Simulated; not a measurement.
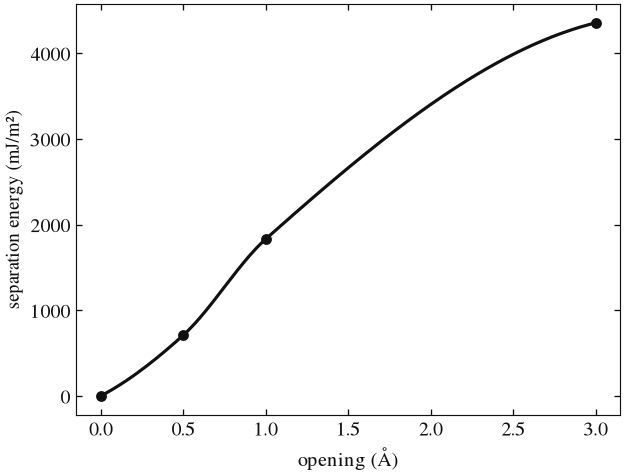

Separation energy against opening for AlCu₃, space group Pmmn (No. 59).

The separation energy rises from 0.0 mJ/m² at opening 0.0 Å to 4353.4 mJ/m² at 3.0 Å.

Calculation: rigid opening of a crystal across a plane by lengthening cell vector c along the normal, one cut a cell, unrelaxed, by plane-wave density functional theory with PAW datasets, free energies less that of the undisturbed cell; scalar-relativistic. Level: PBEsol, no spin polarisation.

- wave cutoff: 420 eV
- k mesh: 9×8×5
- occupations: Gaussian
- smearing width: 0.15 eV
- k shift: (0, 0, 0) (mesh steps)
- start: relaxed
- height of the cut: 0 (fraction of cell vector c)

Structure:
```xyz
16
Lattice="-4.1756 0.0000 0.0000 0.0000 -5.1183 0.0000 0.0000 0.0000 8.9454" Properties=species:S:1:pos:R:3 pbc="T T T"
Al   -4.1756    0.0000    1.8617
Al   -4.1756    0.0000    6.3344
Al   -2.0878   -2.5592    0.3926
Al   -2.0878   -2.5592    4.8653
Cu   -4.1756   -2.5592    1.8789
Cu   -4.1756   -2.5592    6.3516
Cu   -2.0878    0.0000    0.3753
Cu   -2.0878    0.0000    4.8481
Cu    0.0000   -3.8335    8.5693
Cu    0.0000   -3.8335    4.0966
Cu    0.0000   -1.2848    8.5693
Cu    0.0000   -1.2848    4.0966
Cu   -2.0878   -3.8440    2.6304
Cu   -2.0878   -3.8440    7.1031
Cu   -2.0878   -1.2744    2.6304
Cu   -2.0878   -1.2744    7.1031
```

Timing: 4 of the runs behind this (PBEsol single point; inputs of 16 atoms) took 1.8 to 3.8 min of wall time each, on 2 threads of Arm Neoverse V1. Launch command: `dft run input.yaml --threads 2 --pin off --max-ram 5120MiB --backend cpu --events-out ev --progress --plain --runs-dir out`. The hosts were shared, so the times are rough. The program was a development build.
